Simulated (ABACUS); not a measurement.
**Run report: Sn, geometry relaxation (part 1 of 3)**

The run: geometry relaxation of Sn (I4₁/amd, 2 atoms in the cell). Method and program: Kohn-Sham DFT of a periodic cell, r2SCAN, SG15 ONCV 1.2 PBE, no spin polarisation (ABACUS 3.10.1).

The structure derives from a Materials Project entry.

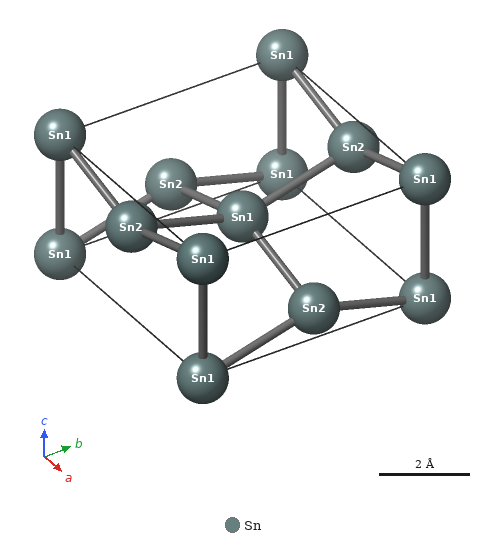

*The structure as given in the input (ball-and-stick view of the cell 2 times as large as that of the calculation, set on its symmetry axes, seen at an oblique angle; atoms are numbered from 1 in the order of the input).*

Near neighbours in the crystal (not all of them lie inside the picture): Sn has 6 Sn at 3.05 to 3.20 Å.

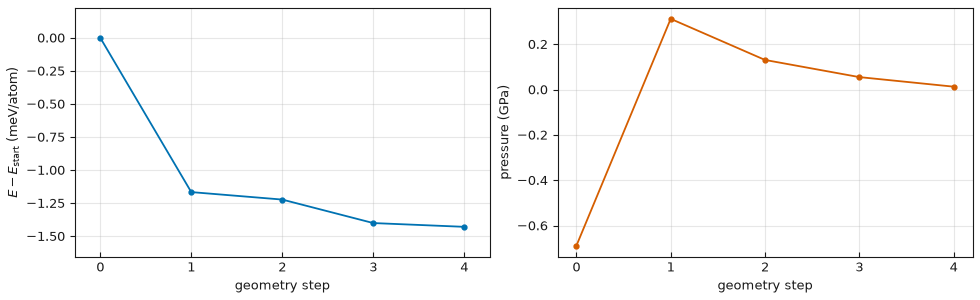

*Progress of the relaxation, step by step (steps are counted from 0).*

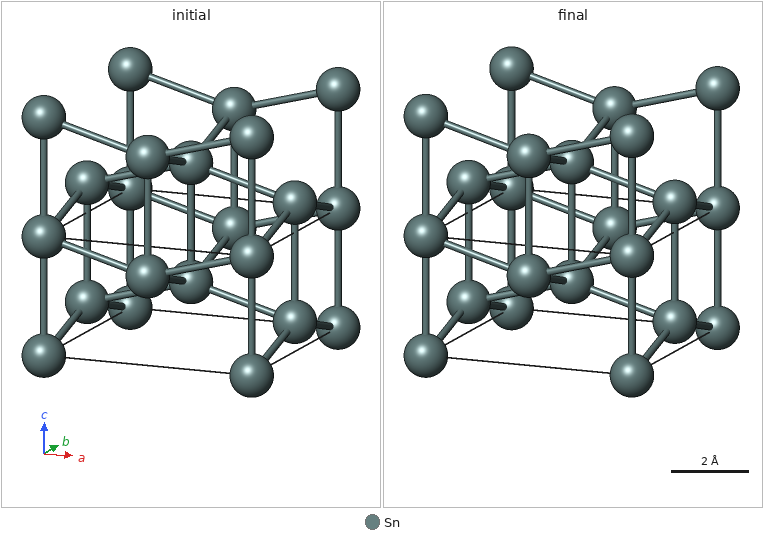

*Before (left) and after (right) the relaxation, at one scale (ball-and-stick view of the cell 2 times as large as that of the calculation, set on its symmetry axes, repeated 1 × 1 × 2, seen slightly off an axis).*

No atom moves by more than 0.005 Å relative to the cell. The drawn cell changes as follows: a = b 5.880 → 5.830 Å (−0.8 %), c 3.199 → 3.214 Å (+0.5 %); the volume changes by −1.2 %. Distances before and after: Sn1–Sn2 3.047 → 3.024 Å, Sn1–Sn1 3.199 → 3.214 Å. The space group stays I4_1/amd (No. 141). The energy falls by 1.4 meV per atom in 4 geometry steps. All forces vanish by symmetry, so only the cell relaxes. Pressure: −0.69 GPa at the start and 0.01 GPa at the end. (Atoms are counted from 1 in the order of the input.)

These pictures come from the run below.

The input:
```
INPUT_PARAMETERS
suffix              Sn
calculation         cell-relax
basis_type          lcao
pseudo_dir          ./
orbital_dir         ./
symmetry            1
dft_functional      MGGA_X_R2SCAN+MGGA_C_R2SCAN
ecutwfc             100
pseudo_rcut         10
nspin               1
nbands              18
ks_solver           genelpa
smearing_method     fd
smearing_sigma      0.00367493
scf_thr             1e-07
scf_nmax            100
mixing_type         broyden
mixing_beta         0.7
cal_force           1
cal_stress          1
mixing_tau          1
out_mul             1
relax_nmax          60
force_thr_ev        0.02
relax_method        cg
out_stru            1
stress_thr          0.2
```

File STRU:
```
ATOMIC_SPECIES
Sn 118.7100 Sn_ONCV_PBE-1.2.upf

NUMERICAL_ORBITAL
Sn_confined-atom_8au_2s2p2d.orb

LATTICE_CONSTANT
1.8897261246

LATTICE_VECTORS
-2.9401404553 2.9401404553 1.5993019889
2.9401404553 -2.9401404553 1.5993019889
2.9401404553 2.9401404553 -1.5993019889

ATOMIC_POSITIONS
Cartesian

Sn
0.0
2
0.0000000000 0.0000000000 0.0000000000 1 1 1
0.0000000000 2.9401404553 0.7996509944 1 1 1
```

File KPT:
```
K_POINTS
0
Gamma
7 7 7 0 0 0
```

Launched with:
```bash
OMP_NUM_THREADS=1 mpirun -np 4 abacus > log
```

Output:
```
ABACUS v3.10.1

               Atomic-orbital Based Ab-initio Computation at UStc

 ------------------------------------------------------------------------------------

 READING GENERAL INFORMATION
                           global_out_dir = OUT.Sn/
                           global_in_card = INPUT
                               pseudo_dir = ./
                              orbital_dir = ./
                                    DSIZE = 4
                                    GSIZE = 1

 READING UNITCELL INFORMATION
                                    ntype = 1
                  lattice constant (Bohr) = 1.88973
              lattice constant (Angstrom) = 1

 READING ATOM TYPE 1
                               atom label = Sn
                      L=0, number of zeta = 2
                      L=1, number of zeta = 2
                      L=2, number of zeta = 2
             number of atom for this type = 2

                        TOTAL ATOM NUMBER = 2
CARTESIAN COORDINATES ( UNIT =       1.889726124600 Bohr ).
    atom                   x                   y                   z     mag                  vx                  vy                  vz
tauc_Sn1            0.0000000000        0.0000000000        0.0000000000  0.0000        0.0000000000        0.0000000000        0.0000000000
tauc_Sn2            0.0000000000        2.9401404553        0.7996509944  0.0000        0.0000000000        0.0000000000        0.0000000000

                          Volume (Bohr^3) = 373.184
                             Volume (A^3) = 55.3001

 Lattice vectors: (Cartesian coordinate: in unit of a_0)
             -2.94014            +2.94014             +1.5993
             +2.94014            -2.94014             +1.5993
             +2.94014            +2.94014             -1.5993
 Reciprocal vectors: (Cartesian coordinate: in unit of 2 pi/a_0)
                   +0            +0.17006           +0.312636
             +0.17006                  +0           +0.312636
             +0.17006            +0.17006                  +0
 The esolver type has been set to : ksdft_lcao

                PAO radial cut off (Bohr) = 10

 Read in pseudopotential file is Sn_ONCV_PBE-1.2.upf
                     pseudopotential type = NC
          exchange-correlation functional = PBE
                 nonlocal core correction = 0
                        valence electrons = 14
                                     lmax = 2
                           number of zeta = 0
                     number of projectors = 6
                           L of projector = 0
                           L of projector = 0
                           L of projector = 1
                           L of projector = 1
                           L of projector = 2
                           L of projector = 2
 XC functional updated to : MGGA_X_R2SCAN+MGGA_C_R2SCAN
          exchange-correlation functional = MGGA_X_R2SCAN+MGGA_C_R2SCAN
     initial pseudo atomic orbital number = 0

 SETUP THE ELECTRONS NUMBER
            electron number of element Sn = 14
      total electron number of element Sn = 28
            AUTOSET number of electrons:  = 28
                           occupied bands = 14
                                   NLOCAL = 36
                                   NBANDS = 18
                                   NBANDS = 18
                                   NLOCAL = 36

%%%%%%%%%%%%%%%%%%%%%%%%%%%%%%%%%%%%%%%%%%%%%%%%%%%%%%%%%%%%%%%%%%%%%%%%%%%%%%%%%%%%%%%%%%%%%%%%%%%%%%%%%%
 Warning: the number of valence electrons in pseudopotential > 4 for Sn: [Kr] 4d10 5s2 5p2
 Pseudopotentials with additional electrons can yield (more) accurate outcomes, but may be less efficient.
 If you're confident that your chosen pseudopotential is appropriate, you can safely ignore this warning.
%%%%%%%%%%%%%%%%%%%%%%%%%%%%%%%%%%%%%%%%%%%%%%%%%%%%%%%%%%%%%%%%%%%%%%%%%%%%%%%%%%%%%%%%%%%%%%%%%%%%%%%%%%

 SETUP THE PLANE WAVE BASIS
 energy cutoff for charge/potential (unit:Ry) = 400
            fft grid for charge/potential = [ 54, 54, 54 ]
                        fft grid division = [ 2, 2, 2 ]
        big fft grid for charge/potential = [ 27, 27, 27 ]
                                     nbxx = 5103
                                     nrxx = 40824

 SETUP PLANE WAVES FOR CHARGE/POTENTIAL
                    number of plane waves = 50363
                         number of sticks = 1513

 PARALLEL PW FOR CHARGE/POTENTIAL
     PROC   COLUMNS(POT)             PW
        1            378          12590
        2            378          12591
        3            378          12591
        4            379          12591
 --------------- sum -------------------
        4           1513          50363
                            number of |g| = 2546
                                  max |g| = 36.1723
                                  min |g| = 0

----------- Double Check Mixing Parameters Begin ------------
mixing_type: broyden
mixing_beta: 0.7
mixing_gg0: 1
mixing_gg0_min: 0.1
mixing_ndim: 8
----------- Double Check Mixing Parameters End ------------

 LATTICE VECTORS: (CARTESIAN COORDINATE: IN UNIT OF A0)
             -2.94014            +2.94014             +1.5993
             +2.94014            -2.94014             +1.5993
             +2.94014            +2.94014             -1.5993
                       right hand lattice = 1
                                   NORM_A = 4.45495
                                   NORM_B = 4.45495
                                   NORM_C = 4.45495
                           ALPHA (DEGREE) = 97.4047
                           BETA  (DEGREE) = 97.4047
                           GAMMA (DEGREE) = 137.923

 The lattice vectors have been changed (STRU_SIMPLE.cif)

(for optimal symmetric configuration:)
                             BRAVAIS TYPE = 6
                     BRAVAIS LATTICE NAME = 06. Tetrogonal I (body-centered)
                                    ibrav = 6
                                    IBRAV = 6
                                  BRAVAIS = BODY CENTERED TETROGONAL CELL
                       LATTICE CONSTANT A = 5.88028
                                C/A RATIO = 0.543954
Original cell was already a primitive cell.
                        ROTATION MATRICES = 16
              PURE POINT GROUP OPERATIONS = 8
                   SPACE GROUP OPERATIONS = 16
                                       C2 = 3
                                       C3 = 0
                                       C4 = 0
                                       C6 = 0
                                       S1 = 2
                                       S3 = 0
                                       S4 = 2
                                       S6 = 0
                              POINT GROUP = D_2d
               POINT GROUP IN SPACE GROUP = D_4h

 SETUP K-POINTS
                                    nspin = 1
                   Input type of k points = Monkhorst-Pack(Gamma)
                                   nkstot = 343
                       right hand lattice = 1
(for reciprocal lattice: )
                             BRAVAIS TYPE = 6
                     BRAVAIS LATTICE NAME = 06. Tetrogonal I (body-centered)
                                    ibrav = 6
                       right hand lattice = 1
(for k-lattice: )
                             BRAVAIS TYPE = 6
                     BRAVAIS LATTICE NAME = 06. Tetrogonal I (body-centered)
                                    ibrav = 6
                       right hand lattice = 1
                        ROTATION MATRICES = 16
                               nkstot_ibz = 40
K-POINTS REDUCTION ACCORDING TO SYMMETRY
     IBZ    DIRECT_X    DIRECT_Y    DIRECT_Z  WEIGHT  ibz2bz
       1  0.00000000  0.00000000  0.00000000  0.0029       0
       2 -0.14285714  0.00000000  0.14285714  0.0233       1
       3 -0.28571429  0.00000000  0.28571429  0.0233       2
       4 -0.42857143  0.00000000  0.42857143  0.0233       3
       5 -0.14285714 -0.14285714  0.28571429  0.0233       8
       6 -0.14285714 -0.28571429  0.42857143  0.0466       9
       7  0.42857143  0.14285714  0.42857143  0.0466      10
       8 -0.14285714  0.42857143 -0.28571429  0.0466      11
       9 -0.14285714  0.28571429 -0.14285714  0.0466      12
      10 -0.14285714  0.14285714  0.00000000  0.0117      13
      11  0.28571429  0.28571429  0.42857143  0.0233      16
      12  0.42857143  0.28571429  0.28571429  0.0466      17
      13 -0.28571429  0.42857143 -0.14285714  0.0466      18
      14 -0.28571429  0.28571429  0.00000000  0.0117      19
      15  0.42857143  0.42857143  0.14285714  0.0233      24
      16 -0.42857143  0.42857143  0.00000000  0.0117      25
      17 -0.14285714 -0.14285714  0.42857143  0.0233      57
      18  0.42857143  0.14285714  0.28571429  0.0466      58
      19 -0.14285714  0.14285714  0.14285714  0.0117      62
      20  0.28571429  0.28571429  0.28571429  0.0233      65
      21  0.42857143  0.28571429  0.14285714  0.0233      66
      22 -0.28571429  0.28571429  0.14285714  0.0233      68
      23 -0.28571429  0.14285714  0.28571429  0.0233      69
      24 -0.42857143  0.42857143  0.14285714  0.0233      74
      25 -0.42857143  0.28571429  0.28571429  0.0466      75
      26 -0.42857143  0.14285714  0.42857143  0.0233      76
      27  0.42857143  0.42857143  0.28571429  0.0233      81
      28  0.42857143  0.28571429  0.42857143  0.0466      82
      29  0.42857143  0.14285714 -0.42857143  0.0233      83
      30  0.28571429  0.28571429 -0.42857143  0.0233      89
[... 10 further k points ...]

                               nkstot now = 40
[... K-POINTS DIRECT COORDINATES: 40 rows ...]

           k-point number in this process = 40
       minimum distributed K point number = 40
[... stars of the k points ...]

[... K-POINTS CARTESIAN COORDINATES: 40 rows ...]

[... K-POINTS DIRECT COORDINATES: 40 rows ...]

 SETUP PLANE WAVES FOR WAVE FUNCTIONS
     energy cutoff for wavefunc (unit:Ry) = 100
              fft grid for wave functions = [ 54, 54, 54 ]
                    number of plane waves = 8675
                         number of sticks = 465

 PARALLEL PW FOR WAVE FUNCTIONS
     PROC   COLUMNS(POT)             PW
        1            116           2170
        2            117           2169
        3            116           2168
        4            116           2168
 --------------- sum -------------------
        4            465           8675

 SET NONLOCAL PSEUDOPOTENTIAL PROJECTORS
 max number of nonlocal projetors among all species is 6

 -------------------------------------------
 STEP OF RELAXATION : 1
 -------------------------------------------

 SETUP SEARCHING RADIUS FOR PROGRAM TO SEARCH ADJACENT ATOMS
                  longest orb rcut (Bohr) = 8
   longest nonlocal projector rcut (Bohr) = 3.44
                     search radius (Bohr) = 22.9
              searching radius is (Bohr)) = 22.9
         searching radius unit is (Bohr)) = 1.89
                         PeriodicBoundary = 1
                        Radius(unit:lat0) = 12.1
                                   glayer = [ 6, 6, 4 ]
                             glayer_minus = [ 5, 5, 3 ]

Find the coordinate range of the input atom(unit:lat0).
                                  min_tau = [ -38.2, -38.2, -20.8 ]
                                  max_tau = [ 38.2, 41.2, 21.6 ]
                                BoxNumber = [ 11, 11, 7 ]

 SETUP EXTENDED REAL SPACE GRID FOR GRID INTEGRATION
                          real space grid = [ 54, 54, 54 ]
                 big cell numbers in grid = [ 27, 27, 27 ]
             meshcell numbers in big cell = [ 2, 2, 2 ]
                        extended fft grid = [ 41, 41, 28 ]
                dimension of extened grid = [ 110, 110, 84 ]
                            UnitCellTotal = 125
              Atom number in sub-FFT-grid = 2
    Local orbitals number in sub-FFT-grid = 36
                                ParaV.nnr = 23490
                                 init_chg = atomic

 LCAO ALGORITHM --------------- ION=   1  ELEC=   1--------------------------------

 Density error is 0.0274951101166
----------------------------------------------------------
     Energy           Rydberg                 eV
----------------------------------------------------------
 E_KohnSham     -239.7346769219      -3261.7576143267
 E_Harris       -239.1099471865      -3253.2577302157
 E_Fermi        0.8831999559         12.0165518741
----------------------------------------------------------
```
